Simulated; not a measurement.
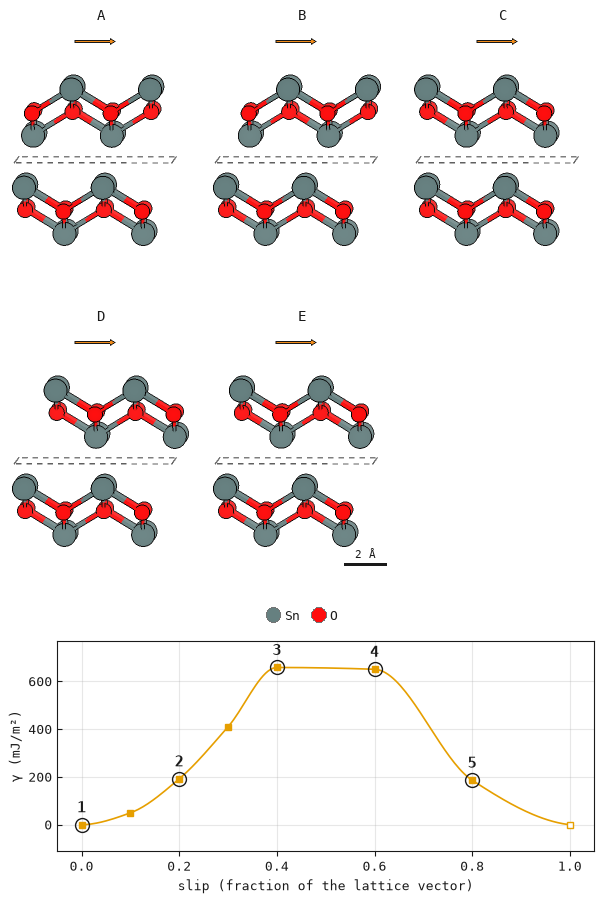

Energy scan for a crystal of SnO (Cmce), in which the crystal above a cut along the (0 0 1) plane of the conventional cell (between a plane of Sn below and one of Sn above, 2.44 Å apart) is slid rigidly by fractions of an in-plane lattice vector 3.80 Å long (a generalised stacking fault). One cut stands in each cell, which starts 9.5 Å high; nothing is relaxed, and the dashed outline marks the cut, the arrow on top the direction of slip. The frames are shuffled; the numbered points of the plot belong to them. Hollow markers are points alike by symmetry, not computed again. A ball-and-stick model of the layers on both sides of the cut, seen from the side, nearly along the cut plane.

Computed with an electronic-structure code, DFT PBEsol, scalar-relativistic, plane waves, PAW. (plane-wave cutoff 420 eV; k-point mesh 10 × 10 × 4; occupations gaussian; smearing width 0.15 eV; no spin polarisation). Energies (free energies at the smearing named) are counted from the relaxed crystal.

Which frame belongs to which numbered point?

Point 1 is frame C (the slip 0.00, 0 mJ/m²); 2 is frame E (the slip 0.20, 192 mJ/m²); 3 is frame D (the slip 0.40, 658 mJ/m²); 4 is frame A (the slip 0.60, 651 mJ/m²); 5 is frame B (the slip 0.80, 186 mJ/m²). The curve starts and ends at zero, since a full lattice vector restores the crystal. Its highest computed point is 658 mJ/m² at slip 0.40. The points are too sparse to place its extrema closely. Relaxation across the fault would lower the values.

Limits of the set-up: without a dispersion correction the spacing of layers or molecules that only dispersion holds together is unreliable.

Cost: 7 of the runs behind this (PBEsol single point; inputs of 8 atoms) needed 61 s to 1.8 min of wall time each (median 96 s), on 2 threads of AMD EPYC (Zen 3). Launch command: `dft run input.yaml --threads 2 --pin off --max-ram 5120MiB --backend cpu --events-out ev --progress --plain --runs-dir out`. The hosts were shared with other jobs. The program was a development build.
